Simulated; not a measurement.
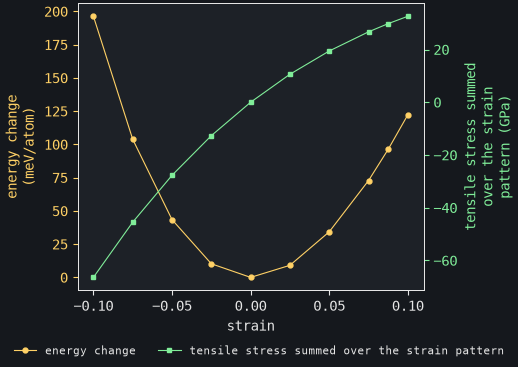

Energy change and tensile stress summed over the strain pattern against strain for Al₃GaN₄, space group Pm (No. 6).

The energy rises on both sides of the starting structure, which is therefore the lowest of these points. The energy change is 196 meV/atom at strain −0.1000 and 122 meV/atom at 0.1000; the lowest computed point is at strain 0.0000 (0 meV/atom). The tensile stress summed over the strain pattern rises from −66.4 GPa at strain −0.1000 to 32.6 GPa at 0.1000, and changes sign near 0.000. The slope of stress against strain at the start, which at zero pressure is the clamped-ion constant C22, is 464 GPa.

How it was computed, with an electronic-structure code: homogeneous strain of a crystal along one Voigt pattern with engineering shear, fractional coordinates fixed, by plane-wave density functional theory with PAW datasets, free energies less that of the undisturbed cell; scalar-relativistic. Level: r2SCAN, no spin polarisation.

wave cutoff 500 eV; k mesh 6×8×4; occupations Gaussian; smearing width 0.05 eV; k shift (0, 0, 0) (mesh steps); start relaxed; strain pattern (0, 1, 0, 0, 0, 0) (xx yy zz yz xz xy with engineering shear).

The given structure:
```
CELL_PARAMETERS angstrom
5.03808 0.00000 0.00006
0.00000 3.12495 0.00000
-0.00329 0.00000 5.41039
ATOMIC_POSITIONS crystal
Al 0.50022 0.50000 0.16726
Al 0.00067 0.50000 0.83490
Al 0.00100 0.00000 0.33164
Ga 0.49949 0.00000 0.66620
N 0.11071 0.00000 0.66632
N 0.12268 0.50000 0.16713
N 0.62541 0.50000 0.84068
N 0.62341 0.00000 0.32586
```

Time and hardware: 10 of the runs behind this (r2SCAN single point; inputs of 8 atoms) took 5.9 to 16 s of wall time each (median 6.7 s), on 2 threads of AMD EPYC 9R45 (Zen 5) or Arm Neoverse V2. Launch command: `dft run input.yaml --threads 2 --pin off --max-ram 5120MiB --backend cpu --events-out ev --progress --plain --runs-dir out`. The hosts were shared, so the times are rough. The program was a development build.
